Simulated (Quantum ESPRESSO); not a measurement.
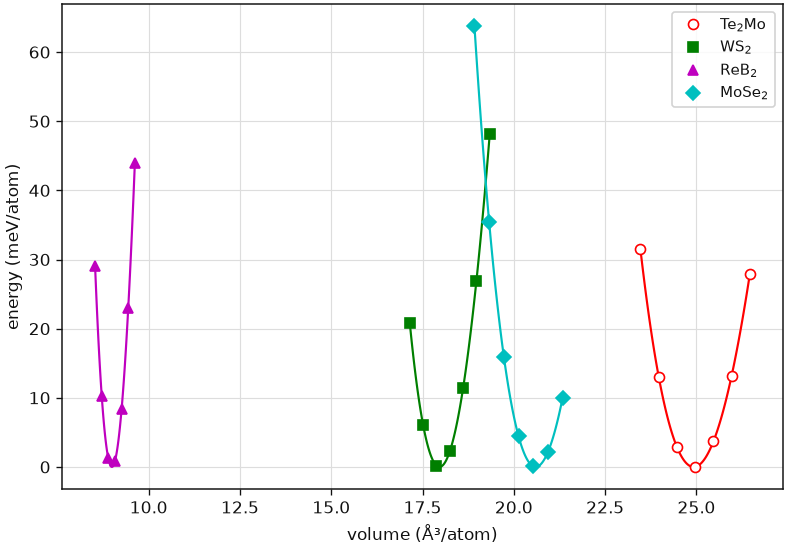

The figure shows the energy against volume, with one curve for each compound, for MoSe₂, ReB₂, Te₂Mo and WS₂ (all in space group P6_3/mmc (No. 194)).

Method: plane-wave DFT, no spin polarisation; energies at scaled volumes of the given cell, shape and fractions fixed, counted from the fit's minimum, third-order Birch-Murnaghan fit (Quantum ESPRESSO 7.5). Level: PBEsol.

- occupations: Fermi–Dirac
- smearing width: 0.05 eV
- potentials: GBRV 1.5 PBEsol

Settings that differ: Te2Mo: density cutoff 4900 eV, wave cutoff 612 eV, k mesh 9×9×2; WS2: density cutoff 6100 eV, wave cutoff 762 eV, k mesh 10×10×3; ReB2: density cutoff 4900 eV, wave cutoff 612 eV, k mesh 11×11×4; MoSe2: density cutoff 4900 eV, wave cutoff 612 eV, k mesh 9×9×2.

Question: Order the curves by fitted equilibrium volume, smallest first.

Answer: ReB₂ 8.994, WS₂ 17.963, MoSe₂ 20.596, Te₂Mo 24.925 Å³/atom.

Question: Order the curves by fitted bulk modulus, smallest first.

Answer: Te₂Mo 105.5, MoSe₂ 128.6, WS₂ 167.0, ReB₂ 360.4 GPa.

Limits of the calculation: the atomic fractions, and in a volume scan the shape, are frozen while scaling, which makes layered, chain and framework solids too stiff.

Time and hardware: 4 timed runs behind this (PBEsol equation of state; inputs of 6 atoms) needed 3.4 to 9.2 min of wall time each, on 2 MPI ranks of various Arm Neoverse and Intel Xeon processors. Launch command: `OMP_NUM_THREADS=1 mpirun -n 2 pw.x -nk 2 -in pw.in > pw.out`. The hosts were shared, so the times are rough.
